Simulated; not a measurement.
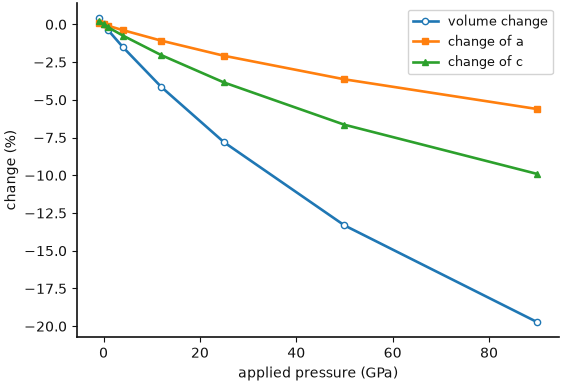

The plot gives the computed volume change, change of a and change of c against applied pressure for MnB₂, space group P6/mmm (No. 191).

Cell as given: a = 2.983 Å, b = 2.983 Å, c = 2.933 Å, α = 90.00°, β = 90.00°, γ = 120.00°; 3 atoms.

Computed with an electronic-structure code: volume, enthalpy and cell of a crystal along a series of hydrostatic pressures at zero temperature, keeping its symmetry; changes are against the given cell; the k mesh follows the cell and the gap; plane waves with PAW datasets, Γ-centred k mesh. Level: PBE, collinear spin. The state reached is ferromagnetic.

wave cutoff 420 eV; occupations Gaussian; k mesh at zero pressure 18×18×14; smearing width at zero pressure 0.1 eV.

The change of b equals the change of a.

Tabulate the plotted points.

```
applied pressure (GPa)  volume change (%)  change of a (%)  change of c (%)
                    -1               0.39             0.10             0.20
                     0               0.00             0.00             0.00
                     1              -0.40            -0.10            -0.20
                     4              -1.50            -0.38            -0.74
                    12              -4.15            -1.08            -2.04
                    25              -7.81            -2.08            -3.85
                    50             -13.32            -3.64            -6.65
                    90             -19.73            -5.61            -9.91
```

Limits of the calculation: far from the equilibrium volume.

Timing: 8 timed runs behind this (inputs of 3 atoms) took 30 to 72 s of wall time each (median 33 s), on one thread (processor not recorded). Of these: PBE cell relaxation, 72 s. The program was a development build.
